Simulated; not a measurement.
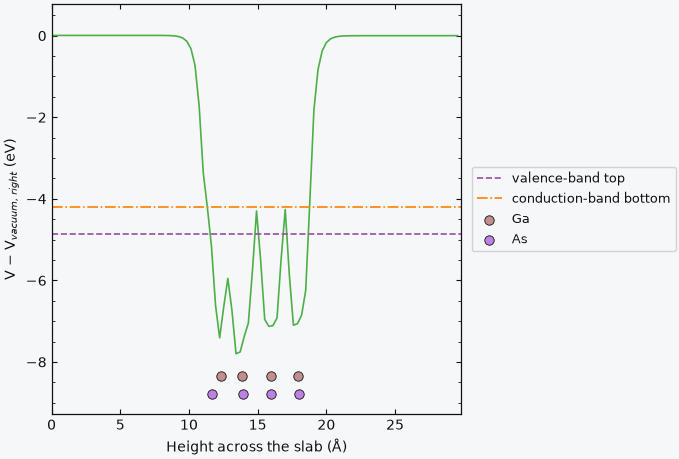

Plane-averaged electrostatic potential energy of an electron across the slab; circles at the bottom mark the heights of the atoms.

The material is GaAs (slab), 8 atoms in the cell; a = 4.06 Å, b = 5.75 Å, c = 29.84 Å, α = 90.00°, β = 90.00°, γ = 90.00°.

Level of theory: DFT PBE, scalar-relativistic, plane waves, PAW, no spin polarisation, 9×6×1 k mesh, 420 eV cutoff, Gaussian smearing of 0.1 eV.

> What are the ionisation potential and the electron affinity of the slab?

From the vacuum level at the right face the ionisation potential is 4.87 eV and the electron affinity 4.21 eV; the left face gives the same. The slab's gap, their difference before rounding, is 0.67 eV. The two vacuum levels agree, so the slab has no net dipole along its normal.

> How thick are slab and vacuum?

The outermost atoms are 6.3 Å apart, which leaves 23.5 Å of vacuum in a cell 29.8 Å high.

The atoms aren't at rest in this cell (largest force 1.5 eV/Å), so the relaxed material can differ.

Cost: the PBE single point behind this (8 atoms in its input) took 33 s of wall time on 4 threads of Intel Xeon Platinum 8488C (Sapphire Rapids), with a peak memory of 1.8 GiB. The host was shared, so the time is rough. The program was a development build.
